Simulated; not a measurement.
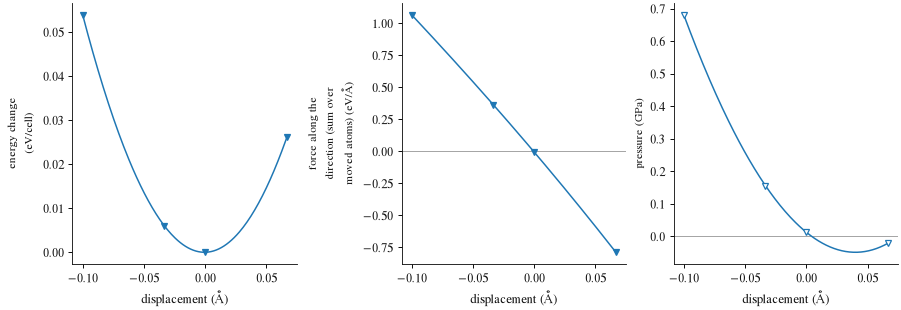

Plotted: energy change, force along the direction (sum over moved atoms) and pressure against displacement for ZrSi, space group Cmcm (No. 63).

Structure:
```yaml
crystal:
  lattice:
    - [1.86515, -4.94054, 0.00000]
    - [1.86515, 4.94054, 0.00000]
    - [0.00000, 0.00000, 3.74170]
  atoms:
    - { symbol: Zr, position: [0.35475, 0.64525, 0.75000] }
    - { symbol: Zr, position: [0.64525, 0.35475, 0.25000] }
    - { symbol: Si, position: [0.07858, 0.92142, 0.75000] }
    - { symbol: Si, position: [0.92142, 0.07858, 0.25000] }
```

Method: one atom of a crystal moved along a line, all else fixed, by plane-wave density functional theory with PAW datasets, free energies less that of the undisturbed cell, pressure positive in compression; scalar-relativistic. Level: PBEsol, no spin polarisation.

```
       setting                              value
   wave cutoff                             420 eV
        k mesh                           14×14×12
   occupations                           Gaussian
smearing width                            0.15 eV
       k shift             (0, 0, 0) (mesh steps)
         start                            relaxed
    moved atom                                  1
     direction  (0, 1, 0) (Cartesian unit vector)
```

### Is the given structure stable along this path?

Yes: the energy rises on both sides of the starting structure, which is therefore a minimum along this path.

### How does the force along the direction (sum over moved atoms) vary with displacement?

It falls from 1.07 eV/Å at displacement −0.1000 Å to −0.79 eV/Å at 0.0667 Å, and changes sign near 0.000 Å.

### Read off the course of the pressure.

It falls from 0.681 GPa at displacement −0.1000 Å to −0.021 GPa at 0.0667 Å.

Run times: 4 of the runs behind this (PBEsol single point; inputs of 4 atoms) took 31 to 74 s of wall time each, on one thread of Arm Neoverse V1. Launch command: `dft run input.yaml --threads 1 --pin off --max-ram 2560MiB --backend cpu --events-out ev --progress --plain --runs-dir out`. The hosts were shared with other jobs. The program was a development build.
